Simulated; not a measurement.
## Ag$_{3}$Sb: an electron-density study

Space group Pmmn.

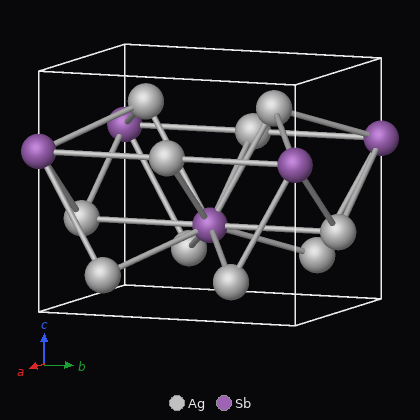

The conventional cell.

Input file:

```
crystal:
  lattice:
    - [4.85, 0.0, 0.0]
    - [0.0, 5.99, 0.0]
    - [0.0, 0.0, 5.24]
  atoms:
    - { symbol: Ag, position: [0.0, 0.25, 0.167] }
    - { symbol: Ag, position: [0.0, 0.75, 0.167] }
    - { symbol: Ag, position: [0.5, 0.75, 0.833] }
    - { symbol: Ag, position: [0.5, 0.25, 0.833] }
    - { symbol: Ag, position: [0.5, 0.0, 0.333] }
    - { symbol: Ag, position: [0.0, 0.5, 0.667] }
    - { symbol: Sb, position: [0.0, 0.0, 0.667] }
    - { symbol: Sb, position: [0.5, 0.5, 0.333] }
basis:
  ecutwfc: 420
  fft_grid_basis: typed
kpoints:
  mp_grid: { grid: [8, 6, 6] }
hamiltonian:
  xc: pbesol
  pseudopotentials: { kind: paw }
scf:
  occupations: { method: gaussian, width: 0.05 }
output:
  forces: true
  stress: true
  eigenvalues: true
  bader: true
  write_density: true
  volumetric_format: npy
  elf: true
```

Command:

```sh
dft run input.yaml --threads 2 --pin off --max-ram 4096MiB --backend cpu --events-out ev --progress --plain --runs-dir out
```

The picture shows the conventional cell (a = 4.85 Å, b = 5.99 Å, c = 5.24 Å, α = 90.00°, β = 90.00°, γ = 90.00°).

Method: DFT PBEsol, scalar-relativistic, plane waves, PAW.

Core electrons are frozen (PAW), so the maps are meaningful between the atoms, not at the nuclei.

### 1. Bonding charge

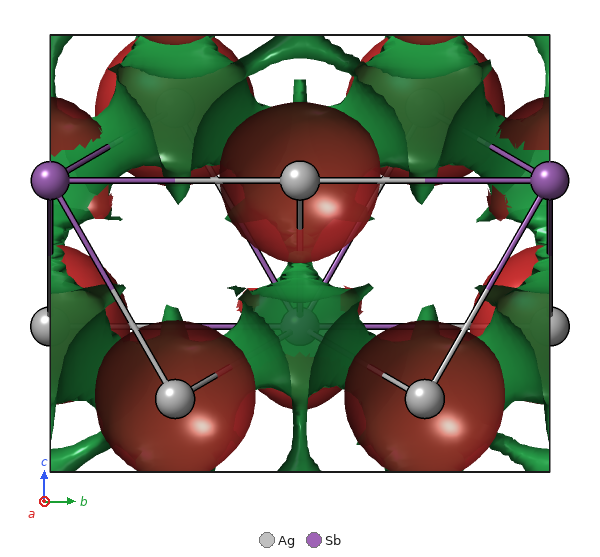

*Bonding charge density, ρ(crystal) − Σ ρ(neutral atoms): green surfaces at +0.02 and red ones at −0.02 e/Å³, in the conventional cell seen along the a axis (the regions close to the nuclei are left out). Cores are masked to 0.9 Å (Ag) and 0.9 Å (Sb).*

Read the map: where is density gained and where lost?

Answer. Ag–Ag (2.98 Å): Δρ is +0.02 e/Å³ at the midpoint. Ag–Sb (2.98 Å): Δρ is +0.02 e/Å³ at the midpoint. Over the whole cell, outside the masked cores, the largest gain, 0.03 e/Å³, lies 1.8 Å from a silver nucleus and 1.8 Å from an antimony one, and the largest loss lies at the edge of the masked core of Ag. The rearranged charge, half the integral of |Δρ|, is about 0.19 e an atom. Bader charges: Ag −0.04 and Sb +0.13 e.

### 2. States by energy

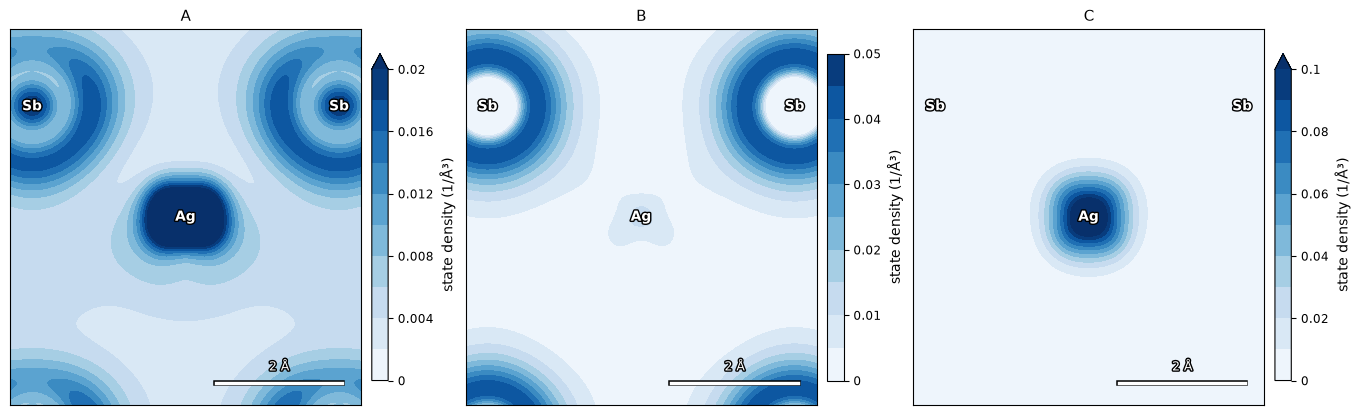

Ag$_{3}$Sb: densities of the states in three energy windows, on the (010) plane of the conventional cell.

Match the panels to the energy ranges (zero at the Fermi level): −11.4 to −10.0 eV, −4.7 to −2.3 eV and −0.25 to +0.25 eV.

Answer. Panel A: −0.25 to +0.25 eV, the states at the Fermi level, mainly Sb 5p (50 %), Ag 5s (25 %) and Ag 4d (15 %).
Panel B: −11.4 to −10.0 eV, a separate group of bands, mainly Sb 5s (70 %), Ag 5s (20 %) and Ag 4d (10 %).
Panel C: −4.7 to −2.3 eV, the middle third of the occupied valence band, mainly Ag 4d (90 %).
The characters are Löwdin shares on a minimal set of atomic orbitals.

### 3. Taking out a sublattice

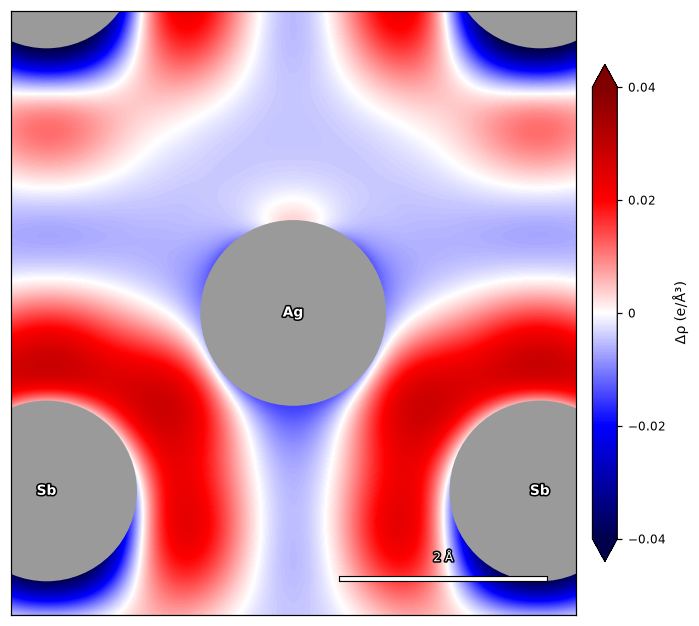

Density of the crystal less the densities of its Ag sublattice and of the rest (Sb), each computed alone with the atoms in place (the rest with spin, the Ag sublattice without): a map on the (010) plane of the conventional cell, with grey discs over the atomic cores. Cores are masked to 0.9 Å (Ag) and 0.9 Å (Sb).

What does the difference density show?

Answer. Over the whole cell, outside the masked cores, the largest gain, 0.03 e/Å³, lies 1.5 Å from a silver nucleus and 1.5 Å from an antimony one, and the largest loss lies at the edge of the masked core of Sb. About 0.1 e is rearranged for each Ag atom. By Bader's partition Ag carries −0.04 e, so little net charge passes.

What is E(crystal) − E(Ag sublattice) − E(rest) for each Ag atom?

Answer. E(crystal) − E(Ag sublattice) − E(rest) is −1.4 eV for each Ag atom (negative: bound). The references are the frozen sublattices, not the elements, so this isn't a formation energy. A moment in a sublattice run without spin would make it less negative.

### 4. Change of volume

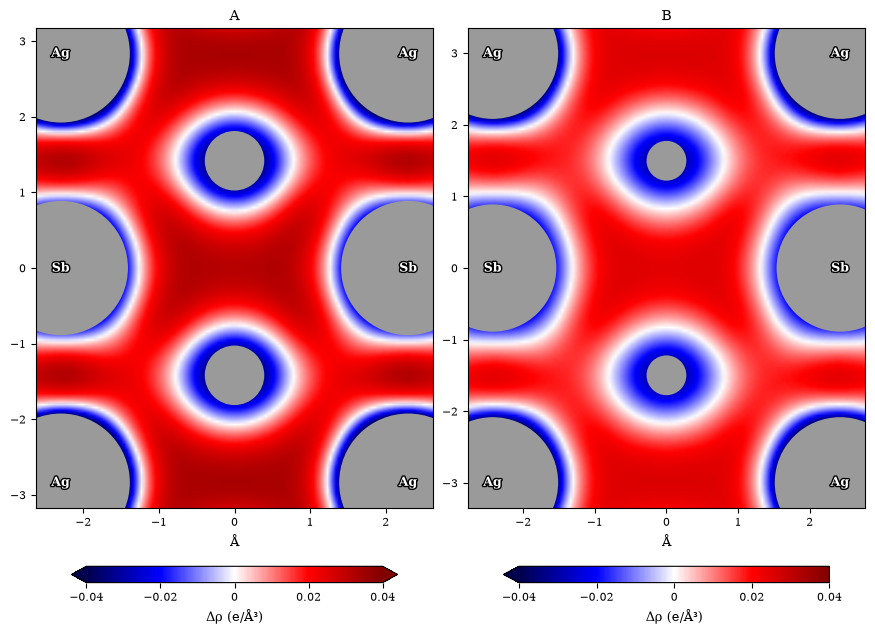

Ag$_{3}$Sb: deformation density on the (001) plane of the conventional cell at two volumes, with the same fractional coordinates and one colour scale. Grey discs cover the cores.

Which panel is the larger cell, by how much, and what changes?

Answer. B is the larger cell: A has 85 % of the volume of B.
From B to A, Ag–Sb goes from 2.98 to 2.82 Å, and Δρ at its midpoint from +0.02 to +0.03 e/Å³.
The pressure is −2 GPa in B and 21 GPa in A.
Bader charges in B: Ag −0.04 and Sb +0.13 e; in A: Ag −0.08 and Sb +0.24 e.
The rearranged charge is 0.19 e an atom in B and 0.21 e in A.
The scaled cell isn't relaxed: forces reach 0.4 eV/Å.

### 5. Putting it together

The two pressures give a mean stiffness −ΔP/Δln V of about 138 GPa over this range, with the atoms held at their fractional positions.

Run times: 110 s (base cell), 86 s (state densities), 67 s (the rest), 57 s (sublattice Ag) and 90 s (scaled cell), on 2 threads of Arm Neoverse N1 (shared host).
